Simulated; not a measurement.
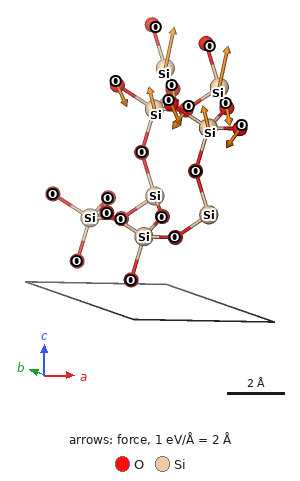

Starting geometry of a slab of composition Si₄O₉ (cut from the I-42d phase) with the computed forces as orange arrows. A ball-and-stick model of the 1 × 2 repeat of the cell, outlined in the plane, without the vacuum, seen slightly off an axis.

Case: clean slab, lower half held. The slab is the (1 0 1) face of SiO2. 6 atoms are held fixed.

These are results of DFT PBE, scalar-relativistic, plane waves, PAW, not measurements. (plane-wave cutoff 420 eV; k-point mesh 6 × 6 × 1; occupations gaussian; smearing width 0.05 eV; no spin polarisation; dipole correction; atoms relaxed in a fixed cell; force threshold 0.03 eV/Å; at most 70 steps)

> What follows when this structure is relaxed?

It isn't relaxed: the largest force vector, on a Si atom, is 0.76 eV/Å. The final displacements have little in common with the starting forces (cosine between the two patterns 0.05). The atom that moves furthest is an O atom (0.77 Å at 54° to the normal (+c side)). Largest moves by element: O 0.77 Å, Si 0.44 Å. The lattice vectors keep their values. Among the contacts that change: O–Si 1.626 → 1.640 Å. Among the angles between lasting bonds that change: Si–O–Si 146.9° → 163.3°, O–Si–O 110.9° → 105.6°, O–Si–O 108.8° → 112.0°. After 13 accepted moves (17 points after the start) the energy has fallen by 45.0 meV per cell of the calculation. Largest force component left free by the constraints: 0.75 eV/Å at the start, 0.02 eV/Å at the end. The line search rejected the trial steps at points 7, 10, 12 of the run, counted from 0. 1 step only repeated the SCF at the same geometry. The forces were under the threshold at step 8 (counted from 0), but the run went on from there. The run took 8.7 min on 4 threads of Arm Neoverse V2, on a shared host, peak memory 1.2 GiB.
